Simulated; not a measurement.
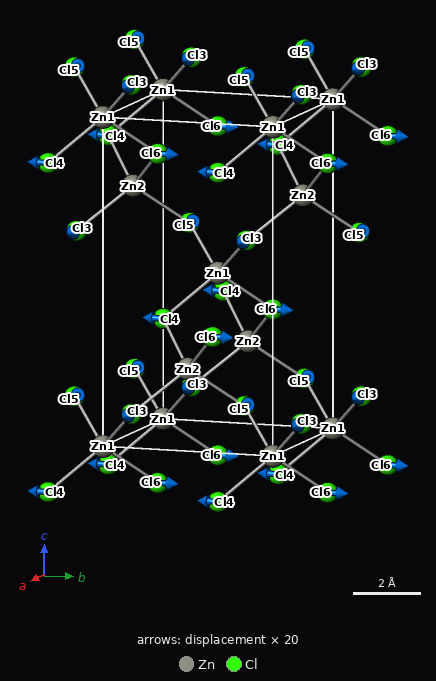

A relaxation of solid ZnCl2 (set up in I-42d). The starting structure is drawn; blue arrows show the displacements (the part carried along by the change of the cell is left out), magnified 20 times.

Style: ball-and-stick. Shown: the conventional cell (2 times the calculation's cell), slightly off an axis. Lengths and directions refer to the drawn axes.

Case: volume × 0.97, shape and atoms relaxed.

Level of theory: DFT r2SCAN, scalar-relativistic, plane waves, PAW. Settings: plane-wave cutoff 500 eV; k-point mesh 6 × 6 × 6; occupations gaussian; smearing width 0.02 eV; no spin polarisation; cell relaxed at fixed volume; force threshold 0.01 eV/Å; at most 30 steps.

Which element moves most?

Answer. Chlorine: up to 0.035 Å, against 0.000 Å for zinc.

Describe the change and its energy.

Answer. The largest moves relative to the cell, 0.035 Å, are those of Cl3, Cl4, Cl5 and Cl6. Cl4 goes along −b. Zn stays in place. The drawn cell changes at constant volume: a = b 5.451 → 5.437 Å (−0.3 %), c 10.087 → 10.141 Å (+0.5 %). Near-neighbour distances that change, for instance: Zn1–Cl3 2.253 → 2.273 Å. The space group stays I-42d (No. 122). The energy falls by 2.7 meV per atom in 2 accepted moves (3 points after the start). The largest force component goes from 0.23 to 0.00055 eV/Å. The pressure goes from 1.49 to 0.37 GPa. At 1 point the geometry stayed and the basis and grid were re-selected for the new cell (energy shift of less than 0.05 meV per atom at most each time). The run took of the order of 2.3 core-minutes on a shared host.
